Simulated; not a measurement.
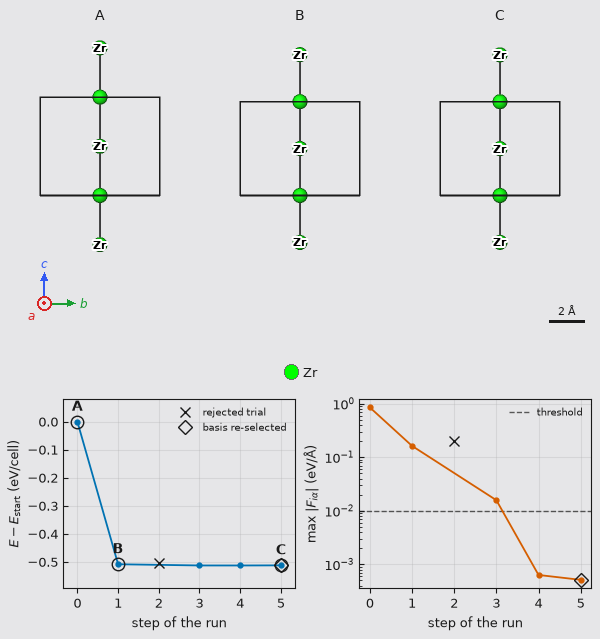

Frames of a relaxation of a wire of composition Zr, marked on the history of the run. A ball-and-stick model of the cell of the calculation, with the vacuum cut short, seen along the a axis.

Case: ladder chain of atoms.

Method: DFT PBE, scalar-relativistic, plane waves, PAW.

Input
```yaml
crystal:
  lattice:
    - [12.0, 0.0, 0.0]
    - [0.0, 9.3, 0.0]
    - [0.0, 0.0, 5.7620566408]
  atoms:
    - { symbol: Zr, position: [0.373955011, 0.5, 0.0], spin: 1.5 }
    - { symbol: Zr, position: [0.373955011, 0.5, 0.5], spin: 1.5 }
    - { symbol: Zr, position: [0.626044989, 0.5, 0.0], spin: 1.5 }
    - { symbol: Zr, position: [0.626044989, 0.5, 0.5], spin: 1.5 }
basis:
  ecutwfc: 420
kpoints:
  mp_grid: { grid: [1, 1, 11] }
hamiltonian:
  xc: pbe
scf:
  occupations: { method: gaussian, width: 0.05 }
output:
  forces: true
  stress: true
  eigenvalues: true
  populations: true
  write_density: true
  write_potential: true
  elf: true
  volumetric_format: npy
magnetization:
  spin_polarized: true
relax:
  adjacent_minimum: "off"
  f_tol: 0.01
  max_steps: 45
  cell: { fix: [a, b, alpha, beta, gamma], stress_tol: 0.03 }
```

Run as
```bash
dft run input.yaml --threads 2 --pin off --max-ram 5120MiB --backend cpu --events-out ev --progress --plain --runs-dir out
```

Describe the path.

The largest moves relative to the structure's centre, 0.18 Å, are those of Zr1, Zr2, Zr3 and Zr4. Along the periodic axis the drawn cell goes c 5.762 → 5.489 Å (−4.7 %). Among the contacts that change: Zr1–Zr3 3.025 → 2.669 Å, Zr1–Zr2 2.881 → 2.745 Å. After 3 accepted moves (5 points after the start) the energy has fallen by 0.512 eV per cell of the calculation. Largest force component: 0.85 eV/Å at the start, 0.00051 eV/Å at the end. The line search rejected the trial step at point 2 of the run, counted from 0. The SCF was repeated once at an unchanged geometry on a basis and grid sized afresh for the cell, which shifted the energy by 0.4 meV per cell of the calculation at most. The program noted that the starting moments weren't kept. The run may lie on a higher electronic state than the lowest, so the end point isn't shown to be the ground-state structure. The run took 2.1 min on 2 threads of Intel(R) Xeon(R) Platinum 8375C CPU @ 2.90GHz (Ice Lake), with other jobs on the host, peak memory 0.98 GiB. Energy changes below include the shifts from bases selected anew. From step 0 to 1: Zr atoms move most (0.19 Å), energy −0.508 eV per cell of the calculation. From step 1 to 5: energy −3.9 meV per cell of the calculation.

Limits of the set-up: the k-point mesh may be coarse for a cell with partly filled bands.
